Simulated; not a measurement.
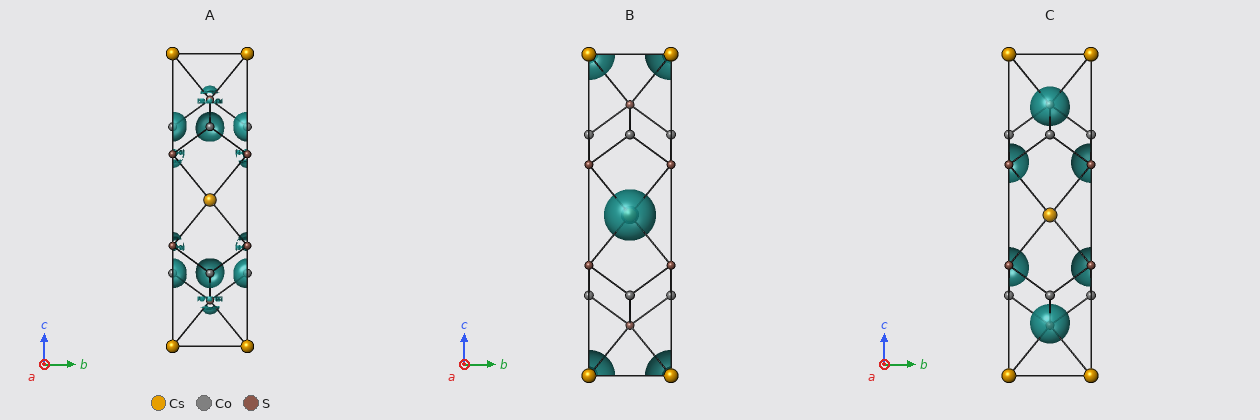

CsCo2S2: densities of the states in three energy windows, as isosurfaces (each at a level of its own) in the conventional cell.

Space group I4/mmm; not relaxed (largest force 0.7 eV/Å); spin-polarised. Net moment 4.2 μB in the 5-atom cell of the calculation; not all magnetic orders were tried. The cell comes from a database of computed structures, not from a measurement.

These are results of an electronic-structure code, DFT PBE, scalar-relativistic, plane waves, PAW, not measurements.

The plotted fields are those of the smooth pseudo-waves, so they aren't physical inside the PAW spheres.

```yaml
crystal:
  lattice:
    - [3.76575, 0.00000, 0.00000]
    - [0.00000, 3.76575, 0.00000]
    - [0.00000, 0.00000, 14.73596]
  atoms:
    - { symbol: Cs, position: [0.00000, 0.00000, 0.00000] }
    - { symbol: Cs, position: [0.50000, 0.50000, 0.50000] }
    - { symbol: Co, position: [0.00000, 0.50000, 0.25000] }
    - { symbol: Co, position: [0.50000, 0.00000, 0.75000] }
    - { symbol: Co, position: [0.50000, 0.00000, 0.25000] }
    - { symbol: Co, position: [0.00000, 0.50000, 0.75000] }
    - { symbol: S, position: [0.00000, 0.00000, 0.34346] }
    - { symbol: S, position: [0.50000, 0.50000, 0.84346] }
    - { symbol: S, position: [0.50000, 0.50000, 0.15654] }
    - { symbol: S, position: [0.00000, 0.00000, 0.65654] }
```

Match the panels to the energy ranges (zero at the Fermi level): −14.3 to −12.9 eV, −10.1 to −8.3 eV and −4.1 to −2.0 eV.

Answer. Panel A: −4.1 to −2.0 eV, the middle third of the occupied valence band, mainly Co 3d (60 %) and S 3p (40 %).
Panel B: −10.1 to −8.3 eV, a separate group of bands, mainly Cs 5p (95 %).
Panel C: −14.3 to −12.9 eV, a separate group of bands (semicore or deep states), mainly S 3s (80 %) and Co 4s (10 %).
The characters are Löwdin shares on a minimal set of atomic orbitals.

Cost of the run: 27 s on 2 threads of Arm Neoverse N1 (shared host), peak memory 0.6 GiB.
